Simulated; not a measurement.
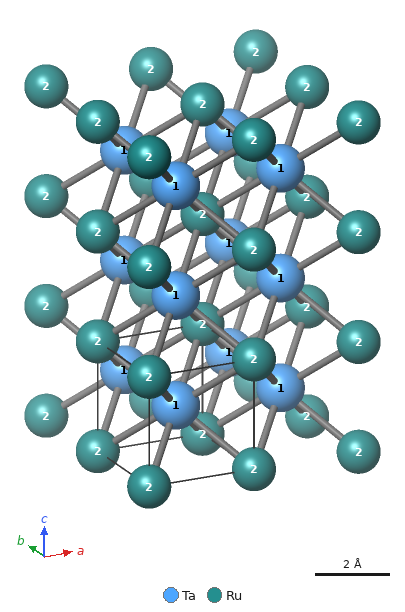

Reference structure: crystalline TaRu (set up in Pm-3m). Style: ball-and-stick. Shown: the cell of the calculation, repeated 2 × 2 × 3 with one cell outlined, from a free direction.

The calculation used DFT PBE, scalar-relativistic, plane waves, PAW. Set-up: plane-wave cutoff 420 eV; k-point mesh 14 × 14 × 14; occupations gaussian; smearing width 0.1 eV; no spin polarisation.

The variant: All lengths are scaled by −2.0 % (volume −6.0 %), the atoms keeping their fractional coordinates. No relaxation follows.

Predict the response.

Answer. Some distances before and after: Ru–Ta 2.748 → 2.692 Å. The space group stays Pm-3m (No. 221). It costs 50.0 meV per atom. Pressure: 0.0 GPa before, 17.7 GPa after. All forces vanish by symmetry. It is metallic before and after.

Drawn alike, the variant:

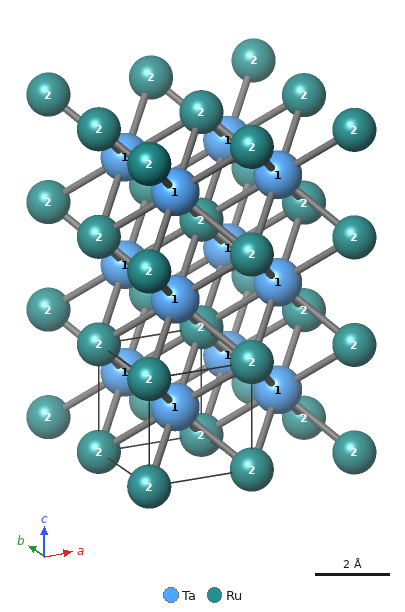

Wall times with 2 atoms in the input: PBE single point, 3.5 s on one thread of Arm Neoverse V1; PBE cell relaxation, 11 s on one thread of Intel Xeon 6975P-C (Granite Rapids). Each time covers all that its run computed. The hosts were shared with other jobs. The program was a development build.
